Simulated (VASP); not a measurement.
## ELF calculation of CuO

System: CuO (C2/c, 4 atoms in the cell).
Method: Kohn-Sham DFT of a periodic cell, PBE, VASP PAW PBE potentials, recommended, no spin polarisation (VASP 6.6.1).

The structure derives from an entry of the Crystallography Open Database.

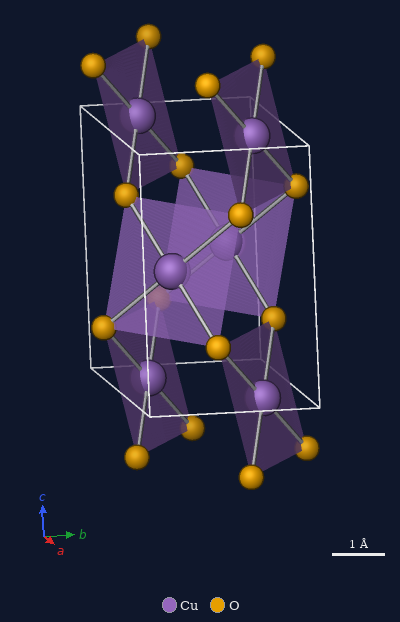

Fig. 1: The input geometry (polyhedral view of the cell 2 times as large as that of the calculation, set on its symmetry axes, seen slightly off an axis; polyhedra are completed across the faces of the cell).

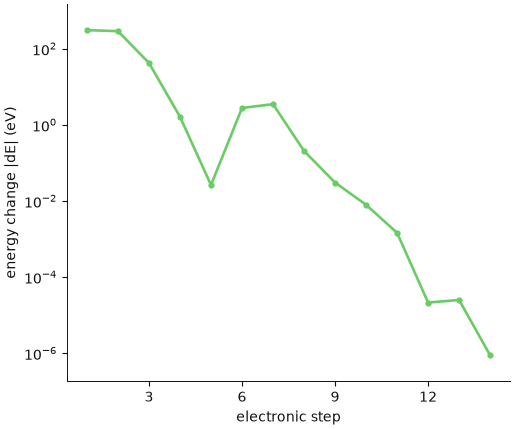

Fig. 2: Convergence of the self-consistent field: energy change |dE| against the electronic step. It takes 14 electronic steps. The density is held fixed in the first few steps, and dE rises again when its update begins.

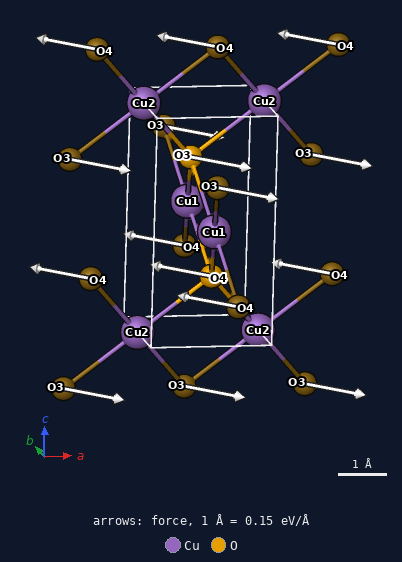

Fig. 3: Forces on the atoms as white arrows (ball-and-stick view of the cell of the calculation, seen slightly off an axis; neighbours outside the cell are drawn fainter; atoms are numbered from 1 in the order of the input). The largest act on O3, O4 (0.22 eV/Å). The geometry is not a stationary point of this energy.

These pictures come from the run below.

INCAR:
```
  ALGO = Normal
  EDIFF = 1E-6
  ENCUT = 520
  GGA = PE
  ISIF = 2
  ISMEAR = 0
  LASPH = True
  LCHARG = True
  LELF = True
  LREAL = False
  LWAVE = False
  NELM = 60
  PREC = Accurate
  SIGMA = 0.02
```

KPOINTS:
```
k-points
0
Gamma
  10 10 5
```

POSCAR:
```
CuO
1.0
    2.3418500000     -1.7113000000      0.0000000000
    2.3418500000      1.7113000000      0.0000000000
   -0.8500274268      0.0000000000      5.0578693947
Cu O
2 2
Direct
    0.5000000000      0.0000000000      0.5000000000
    0.0000000000      0.5000000000      0.0000000000
    0.4184000000      0.5816000000      0.7500000000
    0.5816000000      0.4184000000      0.2500000000
```

Launched with:
```bash
cat potpaw_PBE.64/Cu/POTCAR potpaw_PBE.64/O/POTCAR > POTCAR
mpirun -np 1 vasp_std > vasp.out
```

OSZICAR:
```
N       E                     dE             d eps       ncg     rms          rms(c)
DAV:   1     0.308318557118E+03    0.30832E+03   -0.16968E+04  6074   0.257E+03
DAV:   2     0.183706353156E+02   -0.28995E+03   -0.27550E+03  6037   0.444E+02
DAV:   3    -0.239763047031E+02   -0.42347E+02   -0.40301E+02  8098   0.191E+02
DAV:   4    -0.256112975026E+02   -0.16350E+01   -0.16211E+01  7995   0.389E+01
DAV:   5    -0.256376048294E+02   -0.26307E-01   -0.26289E-01  7813   0.440E+00    0.174E+01
DAV:   6    -0.228573486953E+02    0.27803E+01   -0.52363E+01  8699   0.178E+02    0.131E+01
DAV:   7    -0.193546989202E+02    0.35026E+01   -0.11570E+01  7087   0.134E+02    0.284E+00
DAV:   8    -0.195612945938E+02   -0.20660E+00   -0.26216E+00  6511   0.118E+01    0.172E+00
DAV:   9    -0.195307556953E+02    0.30539E-01   -0.12680E-01 10664   0.938E+00    0.645E-01
DAV:  10    -0.195228054668E+02    0.79502E-02   -0.22354E-02  9159   0.297E+00    0.414E-01
DAV:  11    -0.195213479603E+02    0.14575E-02   -0.14955E-02  9221   0.121E+00    0.538E-02
DAV:  12    -0.195213694054E+02   -0.21445E-04   -0.49974E-04  7836   0.279E-01    0.304E-02
DAV:  13    -0.195213944940E+02   -0.25089E-04   -0.47706E-05  8077   0.645E-02    0.666E-03
DAV:  14    -0.195213936123E+02    0.88170E-06   -0.34899E-06  6237   0.531E-02
   1 F= -.19521394E+02 E0= -.19521134E+02  d E =-.519918E-03
```

Parts of OUTCAR:
```
EDIFF = 1E-6
   ENCUT = 520
   GGA = PE
   ISIF = 2
   ISMEAR = 0
   LASPH = True
   LREAL = False
   NELM = 60
   PREC = Accurate

 ion  position               nearest neighbor table
   1  0.500  0.000  0.500-   3 1.95   4 1.95   4 1.96   3 1.96
   2  0.000  0.500  0.000-   4 1.95   3 1.95   4 1.96   3 1.96
   3  0.418  0.582  0.750-   2 1.95   1 1.95   2 1.96   1 1.96
   4  0.582  0.418  0.250-   1 1.95   2 1.95   2 1.96   1 1.96

  LATTYP: Found a base centered monoclinic cell.
 ALAT       =     4.6837000000
 B/A-ratio  =     0.7307470589
 C/A-ratio  =     1.0950317057
 COS(beta)  =    -0.1657361228

  Lattice vectors:

 A1 = (   2.3418500000,  -1.7113000000,   0.0000000000)
 A2 = (   2.3418500000,   1.7113000000,   0.0000000000)
 A3 = (  -0.8500274268,   0.0000000000,   5.0578693947)

Analysis of symmetry for initial positions (statically):
=====================================================================
 Subroutine PRICEL returns:
 Original cell was already a primitive cell.

 Routine SETGRP: Setting up the symmetry group for a
 base centered monoclinic supercell.

 Subroutine GETGRP returns: Found  4 space group operations
 (whereof  2 operations were pure point group operations)
 out of a pool of  4 trial point group operations.

The static configuration has the point symmetry S_2 .
 The point group associated with its full space group is C_2h.

Analysis of symmetry for dynamics (positions and initial velocities):
=====================================================================
 Subroutine PRICEL returns:
 Original cell was already a primitive cell.

 Routine SETGRP: Setting up the symmetry group for a
 base centered monoclinic supercell.

 Subroutine GETGRP returns: Found  4 space group operations
 (whereof  2 operations were pure point group operations)
 out of a pool of  4 trial point group operations.

The dynamic configuration has the point symmetry S_2 .
 The point group associated with its full space group is C_2h.

 Subroutine INISYM returns: Found  4 space group operations
 (whereof  2 operations are pure point group operations),
 and found     1 'primitive' translations

----------------------------------------------------------------------------------------

                                     Primitive cell

  volume of cell :      40.5399

  direct lattice vectors                    reciprocal lattice vectors
     2.341850000 -1.711300000  0.000000000     0.213506416 -0.292175539  0.035881968
     2.341850000  1.711300000  0.000000000     0.213506416  0.292175539  0.035881968
    -0.850027427  0.000000000  5.057869395     0.000000000  0.000000000  0.197711709

  length of vectors
     2.900484289  2.900484289  5.128800000     0.363646877  0.363646877  0.197711709

  position of ions in fractional coordinates (direct lattice)
     0.500000000  0.000000000  0.500000000
     0.000000000  0.500000000  0.000000000
     0.418400000  0.581600000  0.750000000
     0.581600000  0.418400000  0.250000000

  ion indices of the primitive-cell ions
   primitive index   ion index
                 1           1
                 2           2
                 3           3
                 4           4

----------------------------------------------------------------------------------------

 KPOINTS: k-points

Automatic generation of k-mesh.
 Grid dimensions read from file:
 generate k-points for:   10   10    5

 Generating k-lattice:

  Cartesian coordinates                     Fractional coordinates (reciprocal lattice)
     0.021350642 -0.029217554  0.003588197     0.100000000  0.000000000  0.000000000
     0.021350642  0.029217554  0.003588197     0.000000000  0.100000000  0.000000000
     0.000000000  0.000000000  0.039542342     0.000000000  0.000000000  0.200000000

  Length of vectors
     0.036364688  0.036364688  0.039542342

  Shift w.r.t. Gamma in fractional coordinates (k-lattice)
     0.000000000  0.000000000  0.000000000

 Subroutine IBZKPT returns following result:
 ===========================================

 Found    141 irreducible k-points:

 Following reciprocal coordinates:
            Coordinates               Weight
  0.000000  0.000000  0.000000      1.000000
  0.100000 -0.000000  0.000000      4.000000
  0.200000 -0.000000  0.000000      4.000000
  0.300000 -0.000000  0.000000      4.000000
  0.400000 -0.000000  0.000000      4.000000
  0.500000 -0.000000  0.000000      2.000000
  0.100000  0.100000  0.000000      2.000000
  0.200000  0.100000  0.000000      4.000000
  0.300000  0.100000  0.000000      4.000000
  0.400000  0.100000  0.000000      4.000000
  0.500000  0.100000  0.000000      4.000000
 -0.400000  0.100000 -0.000000      4.000000
 -0.300000  0.100000 -0.000000      4.000000
 -0.200000  0.100000 -0.000000      4.000000
 -0.100000  0.100000  0.000000      2.000000
  0.200000  0.200000  0.000000      2.000000
  0.300000  0.200000  0.000000      4.000000
  0.400000  0.200000  0.000000      4.000000
  0.500000  0.200000  0.000000      4.000000
 -0.400000  0.200000 -0.000000      4.000000
 -0.300000  0.200000  0.000000      4.000000
 -0.200000  0.200000  0.000000      2.000000
  0.300000  0.300000  0.000000      2.000000
  0.400000  0.300000  0.000000      4.000000
 [... further k-points ...]
   k-points           NKPTS =    141   k-points in BZ     NKDIM =    141   number of bands    NBANDS=     21
   number of dos      NEDOS =    301   number of ions     NIONS =      4
   total plane-waves  NPLWV =  23040
   dimension x,y,z NGX =    24 NGY =   24 NGZ =   40
   dimension x,y,z NGXF=    48 NGYF=   48 NGZF=   80
   ions per type =               2   2
   NGX,Y,Z   is equivalent  to a cutoff of  13.76, 13.76, 12.97 a.u.
   NGXF,Y,Z  is equivalent  to a cutoff of  27.51, 27.51, 25.93 a.u.
 SYSTEM =  unknown system
   PREC   = accura    normal or accurate (medium, high low for compatibility)
   ISTART =      0    job   : 0-new  1-cont  2-samecut
   ICHARG =      2    charge: 1-file 2-atom 10-const
   ISPIN  =      1    spin polarized calculation?
   LNONCOLLINEAR =      F non collinear calculations
   LSORBIT =      F    spin-orbit coupling
   LASPH  =      T    aspherical Exc in radial PAW
   ENCUT  =  520.0 eV  38.22 Ry    6.18 a.u.   5.39  5.39  9.54*2*pi/ulx,y,z
   NELM   =     60;   NELMIN=  2; NELMDL= -5     # of ELM steps
   EDIFF  = 0.1E-05   stopping-criterion for ELM
   LREAL  =      F    real-space projection
   EDIFFG = 0.1E-04   stopping-criterion for IOM
   NSW    =      0    number of steps for IOM
   IBRION =     -1    ionic relax: 0-MD 1-quasi-New 2-CG
   NFREE  =      0    steps in history (QN), initial steepest desc. (CG)
   ISIF   =      2    stress and relaxation
   ISYM   =      2    0-nonsym 1-usesym 2-fastsym
   POTIM  = 0.5000    time-step for ionic-motion
   TEBEG  =    0.0;   TEEND  =   0.0 temperature during run
   PSTRESS=    0.0 pullay stress
   NELECT =      34.0000    total number of electrons
   NUPDOWN=      -1.0000    fix difference up-down
   EMIN   =  10.00;   EMAX   =-10.00  energy-range for DOS
   EFERMI =   0.00;   METHOD = LEGACY
   ISMEAR =     0;   SIGMA  =   0.02  broadening in eV -4-tet -1-fermi 0-gaus
   EFERMI_NEDOS =   21; number of points for ismear=-14 and -15
   IALGO  =     38    algorithm
   IMIX   =      4    mixing-type and parameters
     AMIX     =   0.40;   BMIX     =  1.00
     AMIX_MAG =   1.60;   BMIX_MAG =  1.00
  volume/ion in A,a.u.               =      10.13        68.39
  Fermi-wavevector in a.u.,A,eV,Ry     =   1.543856  2.917465 32.429379  2.383492
  Thomas-Fermi vector in A             =   2.649460
   LORBIT       =      0    0 simple, 1 ext, 2 COOP (PROOUT), +10 PAW based schemes
   GGA     = PE    functional components
   LHFCALC =     F    Hartree Fock is set to
   AEXX    =    0.0000 exact exchange contribution
   IVDW    =     0    specifies the selected vdW correction
   LEPSILON=     F    determine dielectric tensor
   LRPA    =     F    only Hartree local field effects (RPA)
 non-spin polarized calculation
 Gauss-broadening in eV      SIGMA  =   0.02
  energy-cutoff  :      520.00
  volume of cell :       40.54
 maximum number of plane-waves:      1129
 NGX is ok and might be reduce to    24
   NGX = 11   NGY = 11   NGZ = 19

 number of electron      34.0000001 magnetization

 Free energy of the ion-electron system (eV)
  ---------------------------------------------------
  ext. energy  EPLUGINS =         0.00000000
  ---------------------------------------------------
  free energy    TOTEN  =       -19.52139361 eV

  energy without entropy =      -19.52087369  energy(sigma->0) =      -19.52113365

 E-fermi :   5.7120     XC(G=0): -11.9152     alpha+bet :-11.5159

 val. band max:        5.7042669908   @ k =  -0.4000   0.2000   0.4000
 cond. band min:       5.7222028491   @ k =   0.5000   0.2000   0.4000
 fundamental gap:      0.0179358583
 Fermi energy:         5.7120346939

 k-point     1 :       0.0000    0.0000    0.0000
  band No.  band energies     occupation
      1     -14.2147      2.00000
      2     -12.8884      2.00000
      3      -2.4335      2.00000
      4       0.1583      2.00000
      5       0.5545      2.00000
      6       2.4023      2.00000
      7       2.6197      2.00000
      8       2.6286      2.00000
      9       2.6434      2.00000
     10       2.7351      2.00000
     11       3.0573      2.00000
     12       3.0929      2.00000
     13       3.3242      2.00000
     14       3.4891      2.00000
     15       3.5472      2.00000
     16       4.0478      2.00000
     17       5.9324      0.00000
     18       6.6605      0.00000
     19       7.4463      0.00000
     20      11.7685      0.00000
     21      13.8930      0.00000

 k-point     2 :       0.1000   -0.0000    0.0000
  band No.  band energies     occupation
      1     -14.1472      2.00000
      2     -12.8667      2.00000
      3      -2.3234      2.00000
      4       0.1421      2.00000
      5       0.5261      2.00000
      6       1.6351      2.00000
      7       2.2946      2.00000
      8       2.6077      2.00000
      9       2.7082      2.00000
     10       2.8953      2.00000
     11       3.1378      2.00000
     12       3.3001      2.00000
     13       3.4790      2.00000
     14       3.5606      2.00000
     15       3.5657      2.00000
     16       4.0480      2.00000
     17       5.8277      0.00000
     18       6.5599      0.00000
     19       7.8396      0.00000
     20      12.2123      0.00000
     21      13.6554      0.00000

 k-point     3 :       0.2000   -0.0000    0.0000
  band No.  band energies     occupation
      1     -13.9641      2.00000
      2     -12.8093      2.00000
      3      -2.0282      2.00000
      4       0.0810      2.00000
      5       0.3871      2.00000
      6       0.6273      2.00000
      7       1.9472      2.00000
      8       2.2814      2.00000
      9       2.7770      2.00000
     10       3.0105      2.00000
     11       3.2509      2.00000
     12       3.4424      2.00000
     13       3.4894      2.00000
     14       3.7816      2.00000
     15       3.8119      2.00000
     16       4.0455      2.00000
     17       5.6555      1.99994
     18       6.3910      0.00000
     19       8.7867      0.00000
     20      12.9699      0.00000
     21      13.2821      0.00000

 k-point     4 :       0.3000   -0.0000    0.0000
  band No.  band energies     occupation
      1     -13.7229      2.00000
      2     -12.7374      2.00000
      3      -1.6548      2.00000
      4      -0.5387      2.00000
      5       0.0060      2.00000
      6       0.5279      2.00000
      7       1.6608      2.00000
      8       1.8071      2.00000
      9       2.9099      2.00000
     10       3.0874      2.00000
     11       3.3606      2.00000
     12       3.4543      2.00000
     13       3.5565      2.00000
     14       3.9479      2.00000
     15       3.9848      2.00000
     16       4.1105      2.00000
     17       5.6418      2.00000
     18       6.2250      0.00000
     19       9.8994      0.00000
     20      12.0210      0.00000
     21      14.5664      0.00000

 k-point     5 :       0.4000   -0.0000    0.0000
  band No.  band energies     occupation
      1     -13.5130      2.00000
      2     -12.6789      2.00000
      3      -1.3720      2.00000
      4      -1.2347      2.00000
      5      -0.0247      2.00000
      6       0.5452      2.00000
      7       1.3783      2.00000
      8       1.4714      2.00000
      9       3.0628      2.00000
     10       3.1332      2.00000
     11       3.4105      2.00000
     12       3.4348      2.00000
     13       3.6310      2.00000
     14       4.0695      2.00000
     15       4.1031      2.00000
     16       4.2382      2.00000
     17       5.7003      1.59230
     18       6.0638      0.00000
     19      10.7259      0.00000
     20      11.4365      0.00000
     21      13.6136      0.00000

 [... the levels of 18 k-points are left out ...]

 k-point    24 :       0.4000    0.3000    0.0000
  band No.  band energies     occupation
      1     -13.2351      2.00000
      2     -12.6403      2.00000
      3      -1.1016      2.00000
      4      -0.7987      2.00000
      5       0.1813      2.00000
      6       0.3740      2.00000
      7       0.5558      2.00000
      8       1.7161      2.00000
      9       2.9568      2.00000
     10       3.2313      2.00000
     11       3.3191      2.00000
     12       3.4301      2.00000
     13       3.6583      2.00000
     14       3.7159      2.00000
     15       3.9934      2.00000
     16       4.4547      2.00000
     17       4.8963      2.00000
     18       6.4593      0.00000
     19      10.1037      0.00000
     20      12.2238      0.00000
     21      14.7109      0.00000

 [... further k-points ...]

------------------------ aborting loop because EDIFF is reached ----------------------------------------

  FORCE on cell =-STRESS in cart. coord.  units (eV):
  Direction    XX          YY          ZZ          XY          YZ          ZX
  --------------------------------------------------------------------------------------
  -------------------------------------------------------------------------------------
  Total        1.5772667      1.8025605      1.3998900      0.0000000      0.0000000     -0.3415871
  in kB       62.3351338     71.2389661     55.3250321      0.0000000      0.0000000    -13.4998567
  external PRESSURE =      62.9663773 kB  Pullay stress =       0.0000000 kB

 VOLUME and BASIS-vectors are now :
 -----------------------------------------------------------------------------
  energy-cutoff  :      520.00
  volume of cell :       40.54
      direct lattice vectors                 reciprocal lattice vectors
     2.341850000 -1.711300000  0.000000000     0.213506416 -0.292175539  0.035881968
     2.341850000  1.711300000  0.000000000     0.213506416  0.292175539  0.035881968
    -0.850027427  0.000000000  5.057869395     0.000000000  0.000000000  0.197711709

 POSITION                                       TOTAL-FORCE (eV/Angst)
 -----------------------------------------------------------------------------------
      0.74591     -0.85565      2.52893         0.000000     -0.000000      0.000000
      1.17092      0.85565      0.00000         0.000000     -0.000000      0.000000
      1.70433      0.27928      3.79340         0.000000     -0.217855      0.000000
      2.12934     -0.27928      1.26447        -0.000000      0.217855      0.000000
 -----------------------------------------------------------------------------------
    total drift:                                0.000000      0.000000     -0.000000

  FREE ENERGIE OF THE ION-ELECTRON SYSTEM (eV)
  ---------------------------------------------------
  free  energy   TOTEN  =       -19.5213936123 eV

  energy  without entropy=      -19.5208736942  energy(sigma->0) =      -19.52113365
```

CONTCAR:
```
CuO
   1.00000000000000
     2.3418500000000000   -1.7113000000000000    0.0000000000000000
     2.3418500000000000    1.7113000000000000    0.0000000000000000
    -0.8500274268000000    0.0000000000000000    5.0578693947000000
  Cu              O
     2     2
Direct
     0.5000000000000000    0.0000000000000000    0.5000000000000000
     0.0000000000000000    0.5000000000000000    0.0000000000000000
     0.4183999999999983    0.5816000000000017    0.7500000000000000
     0.5816000000000017    0.4183999999999983    0.2500000000000000

  0.00000000E+00  0.00000000E+00  0.00000000E+00
  0.00000000E+00  0.00000000E+00  0.00000000E+00
  0.00000000E+00  0.00000000E+00  0.00000000E+00
  0.00000000E+00  0.00000000E+00  0.00000000E+00
```

Results in brief:

- outcome: converged
- space group (tolerance 0.01 Å): C2/c (15)
- electrons treated: 34
- free energy: −19.5214 eV
- Fermi energy of the self-consistent step: 5.712 eV
- gap on the k-point mesh: none (metallic)
- pressure: 6.30 GPa
- largest force (length of the vector): 0.218 eV/Å
- hardware: 1 thread of Intel Xeon (Granite Rapids), 176 GiB of memory available, shared host
- wall time: 41 s
- peak memory: 0.24 GiB

Remarks:

The run has no spin polarisation, so a magnetic state may lie lower. The cell is under a pressure of 6.3 GPa at this level, so it is not at its volume of zero pressure.
